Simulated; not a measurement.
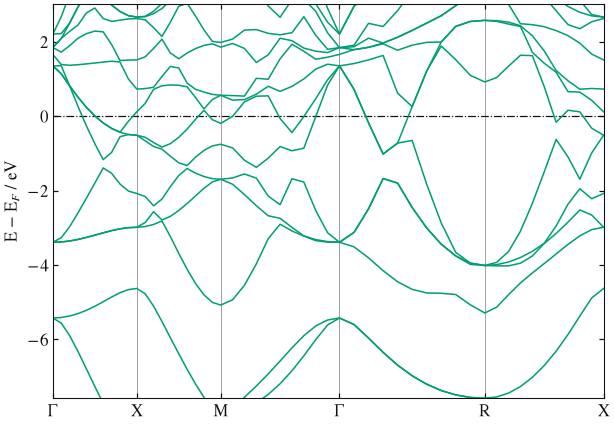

Band structure. Energies are counted from the Fermi level.

Question: What lattice type does the k path imply?

Answer: A simple cubic lattice: the path Γ–X–M–Γ–R–X runs through the special points of its Brillouin zone.

This input was run:

```yaml
crystal:
  lattice:
    - [4.70032975, 0.0, 0.0]
    - [0.0, 4.70032975, 0.0]
    - [0.0, 0.0, 4.70032975]
  atoms:
    - { symbol: Sn, position: [0.0, 0.5, 0.5] }
    - { symbol: Sn, position: [0.5, 0.0, 0.5] }
    - { symbol: Sn, position: [0.5, 0.5, 0.0] }
    - { symbol: "Y", position: [0.0, 0.0, 0.0] }
kpoints:
  mp_grid: { grid: [6, 6, 6] }
  band_path:
    path:
      - [0.0, 0.0, 0.0]
      - [0.0, 0.5, 0.0]
      - [0.5, 0.5, 0.0]
      - [0.0, 0.0, 0.0]
      - [0.5, 0.5, 0.5]
      - [0.0, 0.5, 0.0]
    npoints: 10
scf:
  occupations: { method: fermi_dirac, width: 0.05 }
hamiltonian:
  xc: r2scan
  pseudopotentials: { kind: all_electron, lapw: { basis_error: 0.002 } }
output:
  forces: true
  stress: true
  eigenvalues: true
```

System: YSn$_{3}$, space group Pm-3m (No. 221), 4 atoms in the cell.

Level of theory: r2SCAN, all-electron LAPW, no spin polarisation, no spin-orbit coupling, 6×6×6 k mesh, Fermi-Dirac smearing of 0.05 eV.

Question: Metal, semiconductor or insulator?

Answer: A metal: bands cross the Fermi level along this path.

Question: Which levels at X lie nearest to the Fermi level?

Answer: At X the nearest levels lie 0.51 eV below and 0.12 eV above the Fermi level.

Spin-orbit coupling is left out, which matters for Sn. The cell is a database's computed one. Bands are joined in order of energy, so crossings between the computed points show as kinks or gaps.

The r2SCAN band structure behind this (4 atoms in its input) took 33 s (wall time) on 2 threads of Intel Xeon at 2.5 GHz (Skylake/Cascade Lake), with a peak memory of 0.52 GiB. The command was `dft run input.yaml --threads 2 --pin off --max-ram 8192MiB --backend cpu --events-out ev --progress --plain --runs-dir out`. The host was shared with other jobs. The program was a development build.
